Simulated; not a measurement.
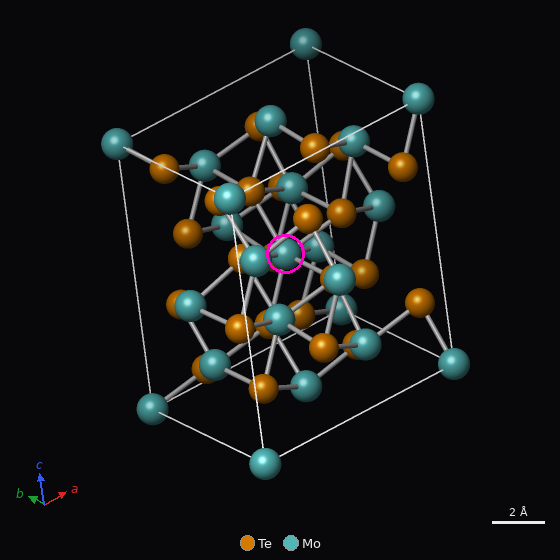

The crystal in a ball-and-stick representation, seen slightly off an axis. The edges of the supercell are marked. The host is Te₂Mo, in a cell of 36 sites, and the cell is neutral. A ring marks the defect's site.

Spot the defect.

An interstitial molybdenum atom. It is bonded to six Te in a trigonal prismatic arrangement at about 2.8 Å. Some metal-metal contacts may not be counted.

The numbers come from DFT PBE+D3(BJ), scalar-relativistic, plane waves, PAW, using E_cut = 420 eV, a 2×2×2 mesh of k-points, Gaussian smearing of 0.01 eV, collinear spins.

Is the defect spin-polarised?

No net moment in this solution.

The atoms were relaxed in the host's cell with DFT PBE+D3(BJ), scalar-relativistic, plane waves, PAW.

Cost: the PBE+D3(BJ) relaxation behind this (37 atoms in its input) took 3.5 min (wall time) on 4 threads of Intel Xeon 6975P-C (Granite Rapids), with a peak memory of 6.3 GiB. The machine was shared, so the time is rough. The program was a development build.
